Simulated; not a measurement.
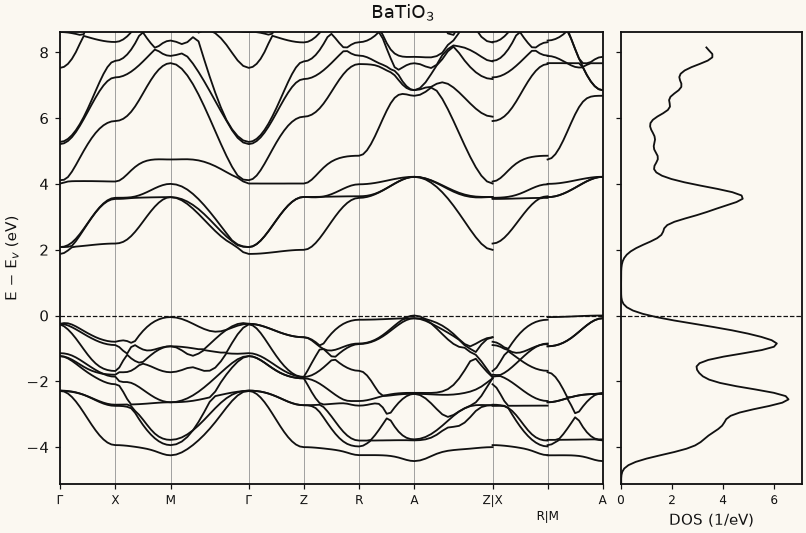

Band structure and density of states. Energies are counted from the top of the valence band. The DOS curve is built from the levels of the k mesh with Gaussians 0.55 eV wide, which also blur the band edges; ripples of that width can come from the mesh.

Which Bravais lattice do the labels of the path belong to?

Answer. A primitive tetragonal lattice: the path Γ–X–M–Γ–Z–R–A–Z|X–R|M–A runs through the special points of its Brillouin zone.

This input was run:

```yaml
crystal:
  lattice:
    - [3.9998, 0.0, 0.0]
    - [0.0, 3.9998, 0.0]
    - [0.0, 0.0, 4.018]
  atoms:
    - { symbol: Ba, position: [0.0, 0.0, 0.0] }
    - { symbol: Ti, position: [0.5, 0.5, 0.49] }
    - { symbol: O, position: [0.0, 0.5, 0.517] }
    - { symbol: O, position: [0.5, 0.0, 0.517] }
    - { symbol: O, position: [0.5, 0.5, 0.019] }
hamiltonian:
  xc: rpbe
  pseudopotentials: { kind: paw }
kpoints:
  mp_grid: { grid: [7, 7, 7] }
  band_path:
    path:
      - [[0.0, 0.0, 0.0], [0.0, 0.5, 0.0], [0.5, 0.5, 0.0], [0.0, 0.0, 0.0], [0.0, 0.0, 0.5], [0.0, 0.5, 0.5], [0.5, 0.5, 0.5], [0.0, 0.0, 0.5]]
      - [[0.0, 0.5, 0.0], [0.0, 0.5, 0.5]]
      - [[0.5, 0.5, 0.0], [0.5, 0.5, 0.5]]
    npoints: 14
scf:
  occupations: { method: fermi_dirac, width: 0.05 }
  n_extra_bands: 12
output:
  forces: true
  stress: true
  eigenvalues: true
  fatbands: false
```

System: BaTiO3, space group P4mm (No. 99), 5 atoms in the cell.

Method: RPBE, built-in PAW, no spin polarisation, no spin-orbit coupling, 7×7×7 k mesh, 420 eV cutoff.

Metal, semiconductor or insulator, and what is the gap?

Answer. The material is gapped. The gap along this path is 1.87 eV and indirect, from the valence-band top at A to the conduction-band bottom at Γ; the smallest direct gap is 2.12 eV, at Γ. At M the top valence band lies only 0.05 eV lower.

How many bands meet at the valence-band top?

Answer. The top valence level at A is a single band, not degenerate (spin aside). The next level lies only 0.08 eV lower.

How much do the top valence band and the lowest conduction band disperse along the path?

Answer. The top valence band spans 1.0 eV and the lowest conduction band 2.3 eV.

What are the direct gaps at Γ, Z and X?

Answer. The direct gaps are 2.12 eV at Γ, 2.66 eV at Z and 2.99 eV at X.

The PAW data sets were made with another functional. LDA, GGA and most meta-GGA functionals understate gaps. The cell is at 7 GPa in this functional.

The RPBE band structure behind this (5 atoms in its input) took 20 s on 2 threads of Intel Xeon at 2.5 GHz (Skylake/Cascade Lake), with a peak memory of 0.44 GiB. The command was `dft run input.yaml --threads 2 --pin off --max-ram 5632MiB --backend cpu --events-out ev --progress --plain --runs-dir out`. The host was shared with other jobs. The program was a development build.
